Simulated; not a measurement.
# Ga17PbN18 (cell charge +1, with a compensating background) (cell with a defect): what the fields show

```yaml
crystal:
  lattice:
    - [-4.77420, 2.75639, -5.18520]
    - [4.77420, 2.75639, -5.18520]
    - [0.00000, -5.51277, -5.18520]
  atoms:
    - { symbol: Pb, position: [0.05619, 0.05619, 0.38952] }
    - { symbol: Ga, position: [0.39316, 0.05588, 0.05031] }
    - { symbol: Ga, position: [0.71698, 0.39316, 0.38921] }
    - { symbol: Ga, position: [0.39316, 0.71698, 0.38921] }
    - { symbol: Ga, position: [0.05588, 0.39316, 0.05031] }
    - { symbol: Ga, position: [0.71698, 0.05588, 0.72650] }
    - { symbol: Ga, position: [0.38931, 0.38931, 0.72265] }
    - { symbol: Ga, position: [0.72172, 0.72172, 0.05505] }
    - { symbol: Ga, position: [0.05588, 0.71698, 0.72650] }
    - { symbol: Ga, position: [0.11372, 0.77254, 0.10588] }
    - { symbol: Ga, position: [0.44483, 0.77729, 0.77817] }
    - { symbol: Ga, position: [0.77254, 0.11372, 0.10588] }
    - { symbol: Ga, position: [0.44483, 0.44483, 0.11062] }
    - { symbol: Ga, position: [0.11372, 0.11372, 0.78557] }
    - { symbol: Ga, position: [0.77254, 0.77254, 0.44706] }
    - { symbol: Ga, position: [0.45223, 0.11372, 0.44706] }
    - { symbol: Ga, position: [0.77729, 0.44483, 0.77817] }
    - { symbol: Ga, position: [0.11372, 0.45223, 0.44706] }
    - { symbol: N, position: [0.91891, 0.91891, 0.25224] }
    - { symbol: N, position: [0.26475, 0.92928, 0.93195] }
    - { symbol: N, position: [0.59862, 0.26475, 0.26261] }
    - { symbol: N, position: [0.26475, 0.59862, 0.26261] }
    - { symbol: N, position: [0.92928, 0.26475, 0.93195] }
    - { symbol: N, position: [0.59862, 0.92928, 0.59808] }
    - { symbol: N, position: [0.26255, 0.26255, 0.59589] }
    - { symbol: N, position: [0.59643, 0.59643, 0.92976] }
    - { symbol: N, position: [0.92928, 0.59862, 0.59808] }
    - { symbol: N, position: [0.34362, 0.98048, 0.31381] }
    - { symbol: N, position: [0.65173, 0.98434, 0.98506] }
    - { symbol: N, position: [0.98048, 0.34362, 0.31381] }
    - { symbol: N, position: [0.65173, 0.65173, 0.31767] }
    - { symbol: N, position: [0.31854, 0.31854, 0.98600] }
    - { symbol: N, position: [0.98048, 0.98048, 0.67695] }
    - { symbol: N, position: [0.65267, 0.31854, 0.65188] }
    - { symbol: N, position: [0.98434, 0.65173, 0.98506] }
    - { symbol: N, position: [0.31854, 0.65267, 0.65188] }
```

Theory: DFT PBEsol, scalar-relativistic, plane waves, PAW.

In a PAW calculation such maps are meaningful between the atoms, not at the nuclei.

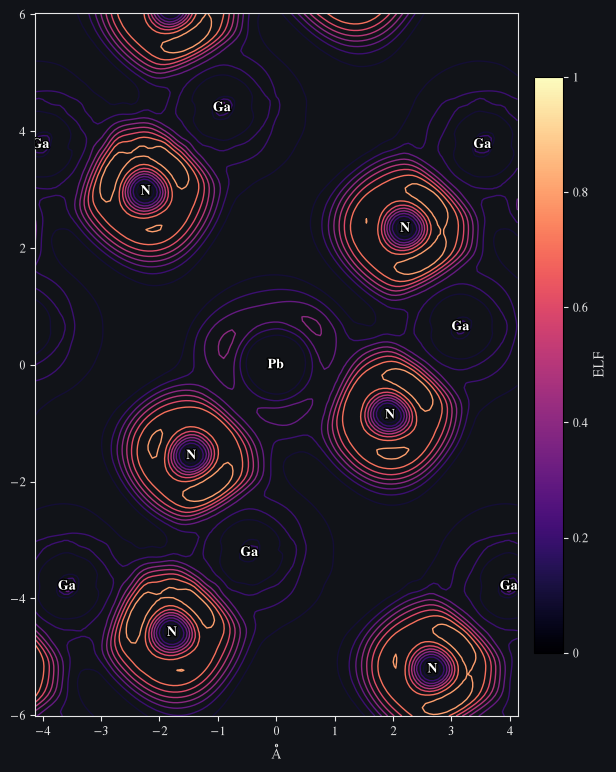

Figure 1. ELF on the (101̄) plane of the calculation cell.

**Read the bonding off the picture.**

Atoms in the plane: Pb, Ga and N. Ga–N (1.92 Å): the ELF peaks at about 0.85 in the valence shell of N, 0.6 Å from its nucleus, and is about 0.50 at the midpoint. Pb–N (2.14 Å): the ELF peaks at about 0.80 in the valence shell of N, 0.6 Å from its nucleus, and is about 0.30 at the midpoint. Ga–N (1.96 Å): the ELF peaks at about 0.85 in the valence shell of N, 0.7 Å from its nucleus, and is about 0.50 at the midpoint.

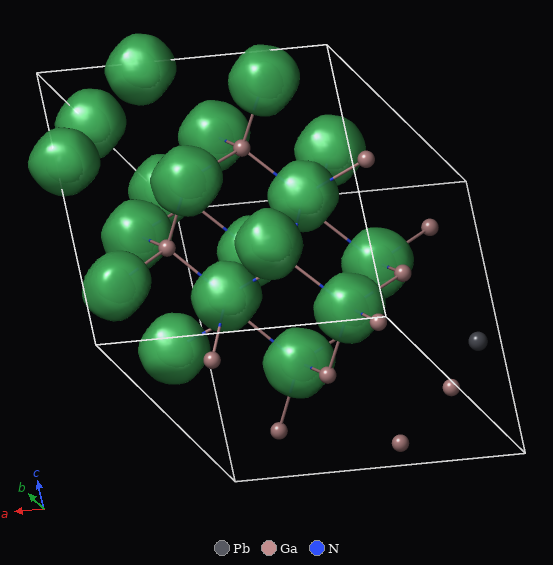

Figure 2. Isosurface of the ELF at 0.7 (green), seen at an oblique angle. Core shells and regions of very low density are left out. Sticks mark near contacts.

**Where are the electrons localised?**

At this value the surface marks out 18 regions wrapped around N (the valence shell of each), counted in one cell of 36 atoms. Regions shared between cells count once. Profiles from the grid: Ga–N (1.91 Å): the ELF peaks at about 0.85 in the valence shell of N, 0.6 Å from its nucleus, and is about 0.50 at the midpoint. Pb–N (2.12 Å): the ELF peaks at about 0.80 in the valence shell of N, 0.6 Å from its nucleus, and is about 0.30 at the midpoint.

**Metal or insulator at this level of theory?**

It is gapped, with a Kohn–Sham gap of 2.4 eV on the k-point mesh (the band edges may lie off the mesh, which would make the gap smaller).

Cost: the PBEsol relaxation behind this (36 atoms in its input) took 18 s (wall time) on 8 threads of AMD EPYC 9B14 (Zen 4), with a peak memory of 1.3 GiB. Command: `dft run input.yaml --threads 8 --pin off --max-ram 16384MiB --backend cpu --events-out ev --progress --plain --runs-dir out`. The host was shared with other jobs. The program was a development build.
